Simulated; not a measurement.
**Single-point calculation of MoSi₂**

MoSi₂ (C2/m, 12 atoms in the cell), computed with DFT PBE, scalar-relativistic, plane waves, PAW, no spin polarisation.

The structure derives from an entry of the Crystallography Open Database. It belongs to a series of runs on one base structure; here: the crystal above the cut slid by 0.1667 of the vector 1 a1 + -1 a2 (4.549 Å). Figures and captions count atoms from 1; the log counts them from 0 in places.

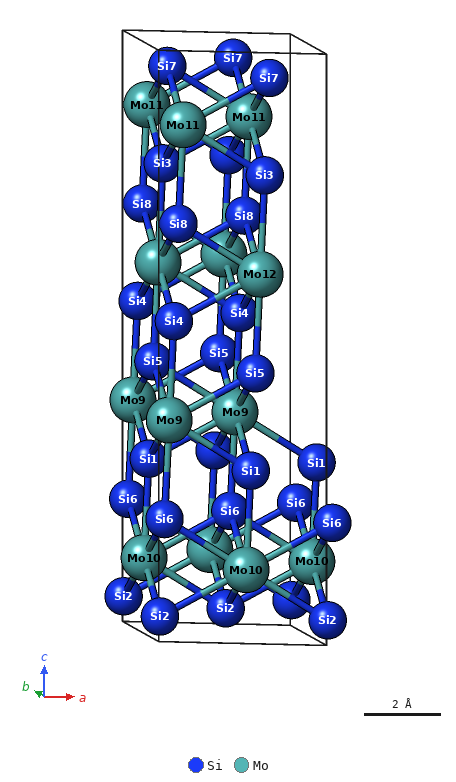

*The input geometry (ball-and-stick view of the cell 2 times as large as that of the calculation, set on its symmetry axes, seen slightly off an axis; atoms are numbered from 1 in the order of the input). An atom can appear more than once, as a periodic image.*

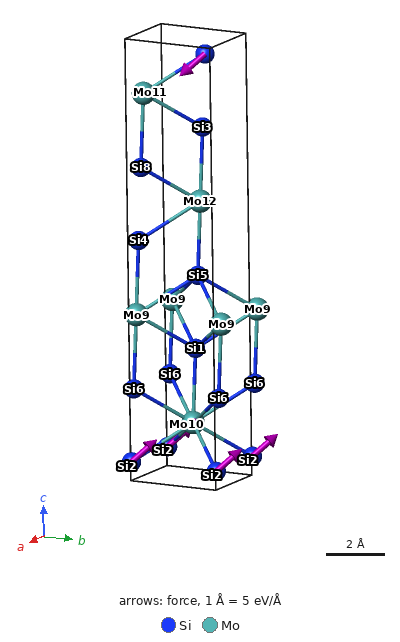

*Forces on the atoms as pink arrows (ball-and-stick view of the cell of the calculation, seen slightly off an axis; atoms are numbered from 1 in the order of the input); the smallest are left out.*

The largest act on Si2, Si7 (6.04 eV/Å). The geometry is not a stationary point of this energy.

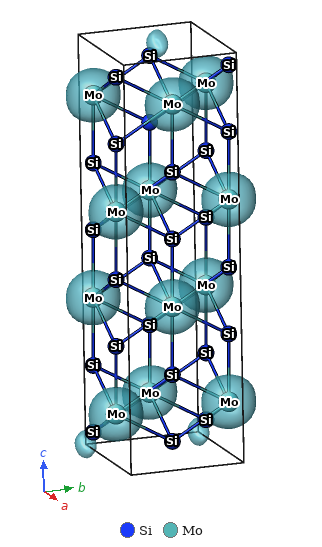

*Isosurface of the valence electron density at 0.6 e/Å³ (cyan), seen slightly off an axis. Sticks mark near contacts. The outline is the cell set on symmetry axes.*

At this value the density breaks into separate islands; it holds about 45 % of the electrons treated as valence (semicore included). It is pinched off along the Si–Mo (2.62 Å) and Si–Mo (2.75 Å) contacts. On the grid the lowest density along these lines, outside the cores, is 0.7 e/Å³ (Si–Si, 2.02 Å), 0.39 e/Å³ (Si–Mo, 2.62 Å) and 0.33 e/Å³ (Si–Mo, 2.75 Å). The fields are those of the smooth PAW valence density.

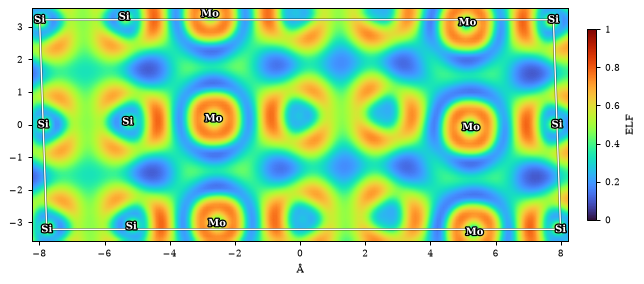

*ELF on the (110) plane of the conventional cell.*

The section cuts through Si and Mo sites. Si–Mo (2.64 Å): the ELF is about 0.40 at the midpoint. The strong features right at Mo lie inside the PAW spheres (semicore, d or f shells) and say nothing about bonding.

The input and output of the run follow.

The input
```yaml
crystal:
  lattice:
    - [-3.2168473663, 0.0, 0.0]
    - [0.0, -3.2168473663, 0.0]
    - [-0.536248456, 0.536248456, 15.7460400265]
  atoms:
    - { symbol: Si, position: [0.4512319867, 0.5487680133, 0.2925495698] }
    - { symbol: Si, position: [0.9929069867, 1.0070930133, 0.0425495698] }
    - { symbol: Si, position: [0.3678819867, 0.6321180133, 0.7925495698] }
    - { symbol: Si, position: [0.9095569867, 1.0904430133, 0.5425495698] }
    - { symbol: Si, position: [0.4237430133, 0.5762569867, 0.4574504302] }
    - { symbol: Si, position: [0.9654180133, 1.0345819867, 0.2074504302] }
    - { symbol: Si, position: [0.3403930133, 0.6596069867, 0.9574504302] }
    - { symbol: Si, position: [0.8820680133, 1.1179319867, 0.7074504302] }
    - { symbol: Mo, position: [-0.0625125, 0.0625125, 0.375] }
    - { symbol: Mo, position: [0.4791625, 0.5208375, 0.125] }
    - { symbol: Mo, position: [-0.1458625, 0.1458625, 0.875] }
    - { symbol: Mo, position: [0.3958125, 0.6041875, 0.625] }
basis:
  ecutwfc: 420
kpoints:
  mp_grid: { grid: [14, 14, 3] }
hamiltonian:
  xc: pbe
scf:
  occupations: { method: gaussian, width: 0.15 }
output:
  forces: true
  stress: true
  eigenvalues: true
  write_density: true
  write_potential: true
  elf: true
  volumetric_format: npy
```

Launch command:
```bash
dft run input.yaml --threads 2 --pin off --max-ram 5120MiB --backend cpu --events-out ev --progress --plain --runs-dir out
```

What the program printed
```
Engine: dft, x86_64-unknown-linux-gnu
Pseudopotentials: kind: paw
Pseudopotential: Si, paw, valence charge 4, recommended cutoff 420 eV (normal), Si.paw
Pseudopotential: Mo, paw, valence charge 14, recommended cutoff 420 eV (normal), Mo.paw
Functional definition: PBE
  parameter kappa = 0.804
  parameter beta = 0.06672455060314922
  exchange = pbe_x(kappa = kappa, mu = beta*pi^2/3)
  correlation = pbe_c(beta = beta)
Crystal: 12 atoms, lattice volume = 162.942 Å³
Basis set: ecut = 420 eV, 3185 PW (Γ), exchange–correlation on 48×48×216 points (8 copies of the dense FFT grid, shifted against one another)
Bands: 56, of which v1, the nominal top of the filled ones, is band 44 counted from 1 (43 counted from 0)
Symmetry: 4 space group operations
Space group: C2/m (ITA 12), of the structure as read, at distance tolerance 5.5e-5 Å
k-points: 162 of 588
Non-local potential: Si, projectors of the file, l = 0: 2, l = 1: 2, l = 2: 2
Non-local potential: Mo, projectors of the file, l = 0: 3, l = 1: 2, l = 2: 2, l = 3: 1
PAW form: soft (Blöchl's): semilocal exchange-correlation on the pseudo side does not see the compensation charge
PAW one-centre angular grid: Si, 110 points (default); XC on 64 Gauss nodes
PAW one-centre angular grid: Mo, 590 points (default); XC on 64 Gauss nodes
Initial density: superposition of atomic densities (neutral atoms: chi_scale 0, normalization atom), corrected by the library's trained network
Initial wavefunctions: pseudopotential atomic-orbital guess
Functional: x = pbe(κ = 0.804, μ = 0.2195149727645171), c = pbe(β = 0.06672455060314922)
SCF iter   1: F=—  HF=-24914.692059 eV  |F-HF|=—  |Δ(HF+E_count)|=         —  Δρ=5.51e-3  dr2=9.80e-2  ethr=1.77e-3  ⟨swp⟩=7.1  Hψ=38364  notcnv=0
preconditioner: auto → Kerker (q_TF=auto, 2.462 Å⁻¹)  [metal: Δε(μ)=0.017 eV  Ē_g=7.042 eV  σ=0.150 eV  W_gap=0.06  n_scr=40 (ndim 8)  ℏωp=21.8 eV  f_vac=0.000  D(μ)=1.56/eV (n_scr^D=6)]
SCF iter   2: F=—  HF=-24914.686889 eV  |F-HF|=—  |Δ(HF+E_count)|=   5.17e-3  Δρ=3.03e-3  dr2=4.75e-2  ethr=1.11e-4  ⟨swp⟩=1.0  Hψ=10530  notcnv=0
SCF iter   3: F=—  HF=-24914.683510 eV  |F-HF|=—  |Δ(HF+E_count)|=   3.38e-3  Δρ=5.59e-4  dr2=5.25e-3  ethr=5.40e-5  ⟨swp⟩=2.2  Hψ=11067  notcnv=0
SCF iter   4: F=—  HF=-24914.683250 eV  |F-HF|=—  |Δ(HF+E_count)|=   2.60e-4  Δρ=2.13e-4  dr2=1.24e-3  ethr=5.96e-6  ⟨swp⟩=1.1  Hψ=8695  notcnv=0
SCF iter   5: F=—  HF=-24914.683188 eV  |F-HF|=—  |Δ(HF+E_count)|=   6.19e-5  Δρ=1.01e-4  dr2=1.39e-4  ethr=1.41e-6  ⟨swp⟩=1.0  Hψ=8369  notcnv=0
SCF iter   6: F=—  HF=-24914.683178 eV  |F-HF|=—  |Δ(HF+E_count)|=   1.03e-5  Δρ=2.47e-5  dr2=3.34e-6  ethr=1.58e-7  ⟨swp⟩=1.1  Hψ=8410  notcnv=0
SCF iter   7: F=—  HF=-24914.683091 eV  |F-HF|=—  |Δ(HF+E_count)|=   8.70e-5  Δρ=5.89e-6  dr2=9.20e-8  ethr=1.14e-10  ⟨swp⟩=13.1  Hψ=65837  notcnv=0
SCF iter   8: F=-24914.683091 eV  HF=-24914.683091 eV  |F-HF|=9.24e-10  |Δ(HF+E_count)|=   9.88e-9  Δρ=9.37e-7  dr2=1.57e-9  ethr=1.05e-10  ⟨swp⟩=5.8  Hψ=48482  notcnv=0
SCF 1 converged in 8 iterations: F = -24914.683091 eV  dr2 = 1.57e-9
  greatest PAW one-centre occupation: 0.998 electrons in one spin orbital (limit 2), on the Mo atom at site 11 (counted from 0), in its partial waves of l = 0
SCF converged after 8 iterations
Free energy (F): -24914.683091 eV
Harris-Foulkes:  -24914.683091 eV  (|F-HF|=9.24e-10)
Internal energy: -24914.667011 eV  (E = F + TS)
E sigma→0 (E₀):  -24914.675051 eV
Entropy (-TS):   -0.016080 eV (-1.340 meV/atom)
Fermi energy:    15.683385 eV
--- Per-component energies (eV) ---
  E_band       = -205.721629
  E_kinetic    = 2123.725081
  E_local      = -4633.430393  (includes V_loc(G=0)·N_el)
  E_nonlocal   = 773.206423
  E_hartree    = 1720.400795
  E_xc         = -1193.125045
  E_vxc        = -1314.122026  (∫ρ·V_xc dr)
  E_paw        = -16907.345479  (= ΣΔE_a)
  E_vpaw       = -595.902547  (= ΣTr[D̂ρ^β])
  E_aug_tail   = 0.000159  (compensation charges beyond the density's cutoff)
  E_ewald      = -6798.098551
  E_smearing   = -0.016080  (= −TS)
  E_closure    = 0.000000  (closes the sum)
  Σ components = -24914.683091   (vs F -24914.683091, Δ=0.00e0)
--- Forces (eV/Å), atoms counted from 1 ---
  atom   1  Si    -0.01687260     0.01687260    -0.12238480
  atom   2  Si     3.32561964    -3.32561964     3.79134463
  atom   3  Si    -0.00321861     0.00321861    -0.02203695
  atom   4  Si     0.00137257    -0.00137257    -0.02031318
  atom   5  Si    -0.00137257     0.00137257     0.02031318
  atom   6  Si     0.00321861    -0.00321861     0.02203695
  atom   7  Si    -3.32561964     3.32561964    -3.79134463
  atom   8  Si     0.01687260    -0.01687260     0.12238480
  atom   9  Mo    -0.01362170     0.01362170    -0.00307898
  atom  10  Mo     0.75577204    -0.75577204     0.17719059
  atom  11  Mo    -0.75577204     0.75577204    -0.17719059
  atom  12  Mo     0.01362170    -0.01362170     0.00307898
  max |Σ_I F_I| component: 5.16e-16 eV/Å
--- Stress (GPa, compression-positive) ---
        2.710464      -2.010420       7.081014
       -2.010420       2.710464      -7.081014
        7.081014      -7.081014       5.164202
  P = ⅓ Tr σ = 3.5284 GPa (35.284 kbar)
--- Band table (eV; the first three rows and the last of 162) ---
  k-point 0: bands = ["-45.0008", "-45.0005", "-45.0002", "-45.0000", "-19.1821", "-19.1738", "-19.1533", "-19.1421", "-19.0856", "-19.0853", "-19.0740", "-19.0738", "-19.0732", "-19.0730", "-19.0307", "-19.0266", "2.3172", "2.8959", "3.0615", "4.1860", "5.6998", "7.5537", "7.5855", "9.4478", "12.2780", "12.2958", "12.4060", "12.4909", "12.6803", "13.2002", "13.2550", "13.3892", "13.6103", "13.6125", "13.6717", "13.7880", "13.8564", "13.9913", "14.9591", "15.0521", "15.1373", "15.4983", "16.1011", "16.1344", "16.1724", "16.2065", "16.6928", "16.9541", "17.0866", "17.5099", "17.7524", "18.0588", "18.4928", "18.6386", "19.2656", "19.5498"]
  k-point 1: bands = ["-45.0008", "-45.0005", "-45.0002", "-45.0000", "-19.1819", "-19.1741", "-19.1531", "-19.1422", "-19.0856", "-19.0853", "-19.0740", "-19.0738", "-19.0732", "-19.0730", "-19.0307", "-19.0266", "2.3731", "2.6487", "3.4190", "3.9263", "6.0453", "6.7542", "8.3967", "9.1175", "12.2972", "12.3580", "12.5314", "12.6038", "12.6690", "13.1775", "13.2491", "13.2764", "13.3881", "13.5670", "13.6179", "13.7263", "14.1356", "14.1933", "14.5595", "14.7336", "15.5987", "15.8745", "16.1028", "16.1038", "16.1808", "16.1936", "16.3024", "16.5987", "17.4228", "17.7176", "17.9821", "18.2740", "18.3608", "18.5476", "19.1081", "19.2317"]
  k-point 2: bands = ["-44.9999", "-44.9997", "-44.9994", "-44.9991", "-19.1822", "-19.1743", "-19.1518", "-19.1409", "-19.0916", "-19.0912", "-19.0860", "-19.0853", "-19.0727", "-19.0720", "-19.0339", "-19.0297", "2.3936", "2.9662", "3.1359", "4.2384", "5.7834", "7.5811", "7.6700", "9.5175", "11.9499", "12.1643", "12.3116", "12.4218", "12.6817", "13.1915", "13.2603", "13.3497", "13.4972", "13.5021", "13.5992", "13.6881", "13.8235", "14.0068", "14.9108", "15.0227", "15.0508", "15.4042", "15.7849", "15.8155", "15.8249", "16.4542", "16.6755", "17.1281", "17.2420", "17.6323", "17.9207", "18.1558", "18.3674", "18.7716", "19.1045", "19.5669"]
  k-point 161: bands = ["-44.9673", "-44.9672", "-44.9668", "-44.9668", "-19.2901", "-19.2887", "-19.2885", "-19.2883", "-19.2782", "-19.2781", "-19.2766", "-19.2764", "-19.0922", "-19.0922", "-19.0673", "-19.0632", "6.1044", "6.6934", "6.6980", "6.8075", "8.4428", "9.2080", "9.2545", "9.3471", "9.5494", "9.7336", "9.8147", "9.9346", "9.9547", "10.0429", "10.1580", "10.9144", "11.3979", "12.0257", "12.3304", "12.7762", "12.8805", "13.0708", "13.2324", "13.6145", "14.0904", "14.2362", "14.3974", "15.0169", "16.2826", "16.5316", "17.3582", "17.5608", "17.9874", "17.9908", "17.9923", "17.9923", "18.8488", "19.0658", "19.2842", "19.3470"]
```

Results in brief

| quantity | value |
| --- | --- |
| outcome | converged |
| space group (tolerance 0.01 Å) | C2/m (12) |
| electrons treated | 88 |
| free energy | −24914.6831 eV |
| Fermi energy | 15.683 eV |
| gap on the k-point mesh | none (metallic) |
| pressure | 3.53 GPa |
| largest force (length of the vector) | 6.041 eV/Å |
| hardware | 2 threads of Oxide Virtual Turin-like (Zen 5), 32 GiB of memory available, shared host |
| wall time | 59 s (CPU time 1.9 min) |
| peak memory | 1.2 GiB |
